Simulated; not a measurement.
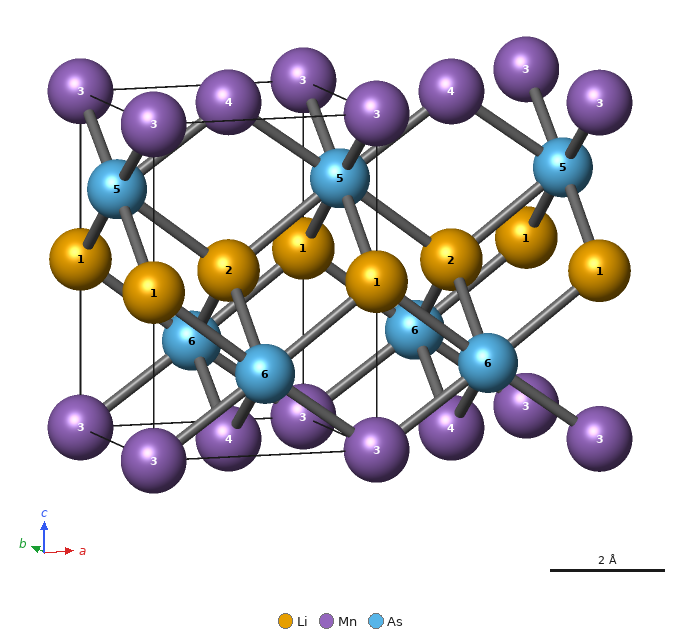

**Figure 1.** The input geometry (ball-and-stick view of the cell of the calculation, repeated 2 × 1 × 1, seen slightly off an axis; atoms are numbered from 1 in the order of the input). An atom can appear more than once, as a periodic image. Near neighbours in the periodic cell (some may lie outside the picture): Li has 4 As at 2.59 Å; Mn has 4 As at 2.53 Å; As has 4 Li at 2.59 Å and 4 Mn at 2.53 Å.

**Single-point calculation of LiMnAs**

System: LiMnAs (P4/nmm, 6 atoms in the cell).
Method: DFT PBE, scalar-relativistic, plane waves, PAW, no spin polarisation.

The structure derives from an entry of the Crystallography Open Database. It belongs to a series of runs on one base structure; here: volume nm: 0.92 V/V0. Figures and captions count atoms from 1; the log counts them from 0 in places.

### Input
```yaml
crystal:
  lattice:
    - [4.1461461662, 0.0, 0.0]
    - [0.0, 4.1461461662, 0.0]
    - [0.0, 0.0, 6.0096263572]
  atoms:
    - { symbol: Li, position: [0.0, 0.0, 0.5] }
    - { symbol: Li, position: [0.5, 0.5, 0.5] }
    - { symbol: Mn, position: [0.0, 0.0, 0.0] }
    - { symbol: Mn, position: [0.5, 0.5, 0.0] }
    - { symbol: As, position: [0.0, 0.5, 0.758] }
    - { symbol: As, position: [0.5, 0.0, 0.242] }
basis:
  ecutwfc: 420
kpoints:
  mp_grid: { grid: [8, 8, 6] }
hamiltonian:
  xc: pbe
scf:
  occupations: { method: gaussian, width: 0.1 }
  lower_state_search: "off"
output:
  forces: true
  stress: true
  eigenvalues: true
  write_density: true
  write_potential: true
  elf: true
  volumetric_format: npy
```

Machine: 1 thread of Intel Xeon @ 2.60GHz (Ice Lake), 24 GiB of memory available, shared host.

Launched with:
```bash
dft run input.yaml --threads 1 --pin off --max-ram 2560MiB --backend cpu --events-out ev --progress --plain --runs-dir out
```

### What the program printed
```
Engine: dft, x86_64-unknown-linux-gnu
Pseudopotentials: kind: paw
Pseudopotential: Li, paw, valence charge 3, recommended cutoff 420 eV (normal), Li.paw
Pseudopotential: Mn, paw, valence charge 15, recommended cutoff 420 eV (normal), Mn.paw
Pseudopotential: As, paw, valence charge 15, recommended cutoff 420 eV (normal), As.paw
Functional definition: PBE
  parameter kappa = 0.804
  parameter beta = 0.06672455060314922
  exchange = pbe_x(kappa = kappa, mu = beta*pi^2/3)
  correlation = pbe_c(beta = beta)
Crystal: 6 atoms, lattice volume = 103.309 Å³
Basis set: ecut = 420 eV, 1989 PW (Γ), exchange–correlation on 60×60×90 points (8 copies of the dense FFT grid, shifted against one another)
Bands: 40, of which v1, the nominal top of the filled ones, is band 33 counted from 1 (32 counted from 0)
Symmetry: 16 space group operations
Space group: P4/nmm (ITA 129), of the structure as read, at distance tolerance 4.7e-5 Å
k-points: 60 of 384
Non-local potential: Li, projectors of the file, l = 0: 3, l = 1: 2, l = 2: 1
Non-local potential: Mn, projectors of the file, l = 0: 3, l = 1: 2, l = 2: 3, l = 3: 1
Non-local potential: As, projectors of the file, l = 0: 2, l = 1: 2, l = 2: 3, l = 3: 1
PAW form: soft (Blöchl's): semilocal exchange-correlation on the pseudo side does not see the compensation charge
PAW one-centre angular grid: Li, 110 points (default); XC on 64 Gauss nodes
PAW one-centre angular grid: Mn, 590 points (default); XC on 64 Gauss nodes
PAW one-centre angular grid: As, 590 points (default); XC on 64 Gauss nodes
Initial density: superposition of atomic densities (neutral atoms: chi_scale 0, normalization atom), corrected by the library's trained network
Initial wavefunctions: pseudopotential atomic-orbital guess
Functional: x = pbe(κ = 0.804, μ = 0.2195149727645171), c = pbe(β = 0.06672455060314922)
SCF iter   1: F=—  HF=-17919.871864 eV  |F-HF|=—  |Δ(HF+E_count)|=         —  Δρ=6.86e-3  dr2=4.57e-2  ethr=1.77e-3  ⟨swp⟩=5.7  Hψ=8331  notcnv=0
preconditioner: auto → LDOS  [metal: Δε(μ)=0.023 eV  Ē_g=5.158 eV  σ=0.100 eV  W_gap=0.13  n_scr=28 (ndim 8)  ℏωp=18.6 eV  f_vac=0.030  D(μ)=8.44/eV (n_scr^D=106)  β→1.0]
SCF iter   2: F=—  HF=-17919.871298 eV  |F-HF|=—  |Δ(HF+E_count)|=   5.66e-4  Δρ=4.56e-3  dr2=2.77e-2  ethr=6.93e-5  ⟨swp⟩=2.0  Hψ=3658  notcnv=0  defer=57
SCF iter   3: F=—  HF=-17919.869103 eV  |F-HF|=—  |Δ(HF+E_count)|=   2.19e-3  Δρ=1.25e-3  dr2=2.23e-3  ethr=4.20e-5  ⟨swp⟩=2.0  Hψ=3027  notcnv=0  defer=57
SCF iter   4: F=—  HF=-17919.868950 eV  |F-HF|=—  |Δ(HF+E_count)|=   1.53e-4  Δρ=4.79e-4  dr2=1.54e-4  ethr=3.38e-6  ⟨swp⟩=1.7  Hψ=2401  notcnv=0  defer=57
SCF iter   5: F=—  HF=-17919.868923 eV  |F-HF|=—  |Δ(HF+E_count)|=   2.70e-5  Δρ=1.18e-4  dr2=1.26e-5  ethr=2.33e-7  ⟨swp⟩=1.8  Hψ=2450  notcnv=0  defer=57
SCF iter   6: F=—  HF=-17919.868943 eV  |F-HF|=—  |Δ(HF+E_count)|=   2.00e-5  Δρ=2.67e-5  dr2=3.75e-7  ethr=1.91e-8  ⟨swp⟩=2.0  Hψ=2925  notcnv=0  defer=57
SCF iter   7: F=-17919.868943 eV  HF=-17919.868943 eV  |F-HF|=2.19e-8  |Δ(HF+E_count)|=   1.67e-7  Δρ=5.41e-6  dr2=5.19e-8  ethr=1.52e-10  ⟨swp⟩=10.1  Hψ=16054  notcnv=0
SCF 1 converged in 7 iterations: F = -17919.868943 eV  dr2 = 5.19e-8
  greatest PAW one-centre occupation: 1.000 electrons in one spin orbital (limit 2), on the Mn atom at site 3 (counted from 0), in its partial waves of l = 0
```

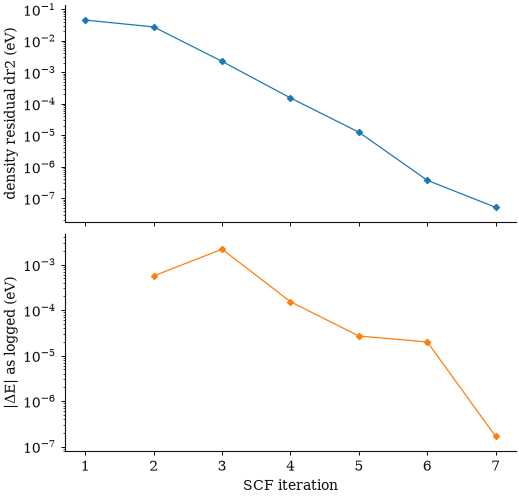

**Figure 2.** Convergence of the self-consistent field: density residual dr2 and size of the energy change against the SCF iteration. The residual falls at every step.

```
SCF converged after 7 iterations
Free energy (F): -17919.868943 eV
Harris-Foulkes:  -17919.868943 eV  (|F-HF|=2.19e-8)
Internal energy: -17919.825940 eV  (E = F + TS)
E sigma→0 (E₀):  -17919.847441 eV
Entropy (-TS):   -0.043004 eV (-7.167 meV/atom)
Fermi energy:    8.681472 eV
--- Per-component energies (eV) ---
  E_band       = -1290.048349
  E_kinetic    = 858.882596
  E_local      = -9725.625492  (includes V_loc(G=0)·N_el)
  E_nonlocal   = -920.933489
  E_hartree    = 4568.966507
  E_xc         = -404.509053
  E_vxc        = -473.695286  (∫ρ·V_xc dr)
  E_paw        = -6316.297025  (= ΣΔE_a)
  E_vpaw       = -166.598797  (= ΣTr[D̂ρ^β])
  E_aug_tail   = 0.000048  (compensation charges beyond the density's cutoff)
  E_ewald      = -5980.310031
  E_smearing   = -0.043004  (= −TS)
  E_closure    = -0.000000  (closes the sum)
  Σ components = -17919.868943   (vs F -17919.868943, Δ=0.00e0)
--- Forces (eV/Å), atoms counted from 1 ---
  atom   1  Li     0.00000000     0.00000000     0.00000000
  atom   2  Li     0.00000000     0.00000000     0.00000000
  atom   3  Mn     0.00000000     0.00000000     0.00000000
  atom   4  Mn     0.00000000     0.00000000     0.00000000
  atom   5  As     0.00000000     0.00000000     1.94063094
  atom   6  As     0.00000000     0.00000000    -1.94063094
  max |Σ_I F_I| component: 2.22e-16 eV/Å
--- Stress (GPa, compression-positive) ---
      -12.673782       0.000000       0.000000
        0.000000     -12.673782       0.000000
        0.000000       0.000000      -8.217323
  P = ⅓ Tr σ = -11.1883 GPa (-111.883 kbar)
--- Band table (eV; the first three rows and the last of 60) ---
  k-point 0: bands = ["-70.1755", "-70.1634", "-39.0315", "-39.0315", "-38.9649", "-38.9649", "-38.8295", "-38.8148", "-37.6000", "-37.5793", "-26.5411", "-26.5402", "-26.5292", "-26.5287", "-26.5252", "-26.5252", "-26.5248", "-26.5248", "-26.5079", "-26.5078", "-2.8988", "-1.8362", "4.1742", "5.7258", "6.1008", "6.1008", "6.2442", "6.2442", "7.0787", "8.3867", "8.5333", "9.0232", "9.0232", "9.0476", "9.6314", "9.6644", "10.9316", "11.1133", "11.1133", "12.2557"]
  k-point 1: bands = ["-70.1755", "-70.1634", "-39.0315", "-39.0315", "-38.9649", "-38.9649", "-38.8295", "-38.8148", "-37.6000", "-37.5792", "-26.5412", "-26.5401", "-26.5291", "-26.5287", "-26.5252", "-26.5252", "-26.5248", "-26.5248", "-26.5079", "-26.5078", "-2.8526", "-1.9056", "4.2761", "5.6271", "5.9345", "5.9345", "6.4481", "6.4481", "7.0792", "8.3716", "8.5312", "9.0478", "9.0564", "9.0564", "9.4849", "9.6314", "10.7878", "10.7878", "11.4207", "12.2642"]
  k-point 2: bands = ["-70.1755", "-70.1634", "-39.0315", "-39.0315", "-38.9649", "-38.9649", "-38.8295", "-38.8149", "-37.5999", "-37.5792", "-26.5413", "-26.5400", "-26.5291", "-26.5288", "-26.5252", "-26.5252", "-26.5248", "-26.5248", "-26.5079", "-26.5078", "-2.7346", "-2.0691", "4.5498", "5.3510", "5.7895", "5.7895", "6.6726", "6.6726", "7.0800", "8.3419", "8.4749", "9.0481", "9.1614", "9.1614", "9.4264", "9.6314", "10.2525", "10.2525", "12.2259", "12.3033"]
  k-point 59: bands = ["-70.1694", "-70.1694", "-39.0396", "-39.0396", "-38.9587", "-38.9587", "-38.8219", "-38.8219", "-37.5892", "-37.5892", "-26.5397", "-26.5397", "-26.5292", "-26.5292", "-26.5260", "-26.5260", "-26.5250", "-26.5250", "-26.5074", "-26.5074", "-1.7706", "-1.7706", "4.3424", "4.3424", "5.6985", "5.6985", "5.8476", "5.8476", "7.6462", "7.6462", "7.7483", "7.7483", "8.5067", "8.5067", "8.8357", "8.8357", "9.8733", "9.8733", "13.3420", "13.3420"]
```

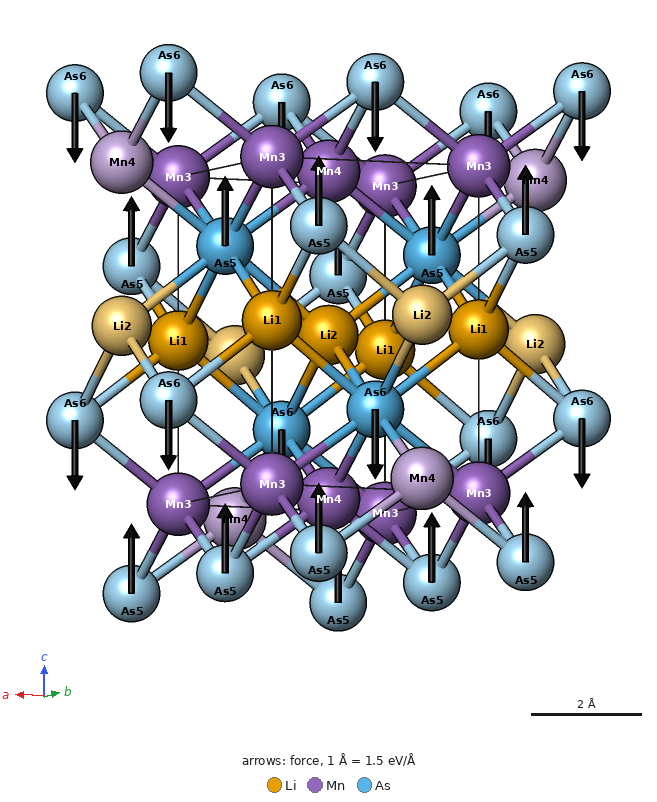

**Figure 3.** Forces on the atoms as black arrows (ball-and-stick view of the cell of the calculation, seen at an oblique angle; neighbours outside the cell are drawn fainter; atoms are numbered from 1 in the order of the input). The largest act on As5, As6 (1.94 eV/Å). The geometry is not a stationary point of this energy.

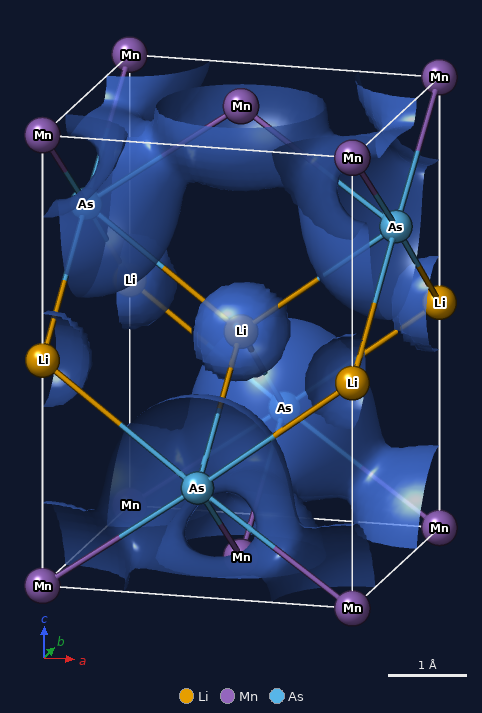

**Figure 4.** Isosurface of the valence electron density at 0.3 e/Å³ (blue), seen slightly off an axis. Sticks mark near contacts. The outline is the cell set on symmetry axes. At this value the density is joined into sheets; it holds about 85 % of the electrons treated as valence (semicore included). It is pinched off along the Li–As (2.59 Å) contacts. On the grid the lowest density along these lines, outside the cores, is 0.38 e/Å³ (Mn–As, 2.53 Å) and 0.12 e/Å³ (Li–As, 2.59 Å). In a PAW calculation such maps are meaningful between the atoms, not at the nuclei.

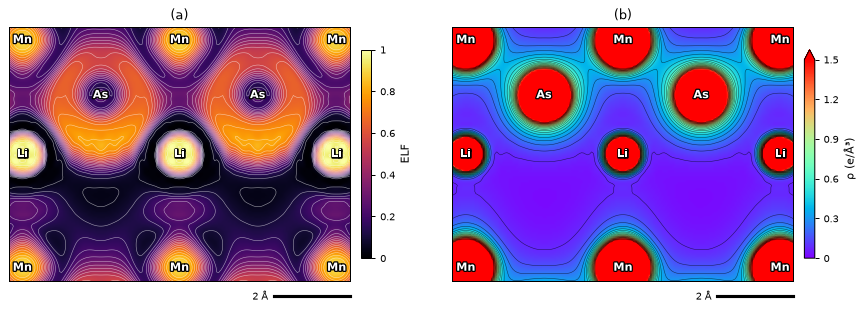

**Figure 5.** (a) electron localisation function; (b) valence electron density on the (010) plane of the conventional cell. The section cuts through Li, Mn and As sites. Mn–As (2.53 Å): the density is about 0.39 e/Å³ at the midpoint; the ELF is about 0.50 at the midpoint (a polar contact without a shared pair, in a metal). Li–As (2.59 Å): ρ at the midpoint is about 0.24 e/Å³; the ELF is about 0.70 at the midpoint. Away from the nuclei the density in this plane falls to 0.02 e/Å³ at its lowest. The strong features right at Li and Mn lie inside the PAW spheres (semicore, d or f shells) and say nothing about bonding.

### Summary

- outcome: converged
- space group (tolerance 0.01 Å): P4/nmm (129)
- electrons treated: 66
- free energy: −17919.8689 eV
- Fermi energy: 8.681 eV
- gap on the k-point mesh: none (metallic)
- pressure: −11.19 GPa
- largest force (length of the vector): 1.941 eV/Å
- wall time: 12 s
- peak memory: 0.55 GiB

### Notes

The run has no spin polarisation, so a magnetic state may lie lower. The cell is under a tension of 11.2 GPa at this level, so it is not at its equilibrium volume.
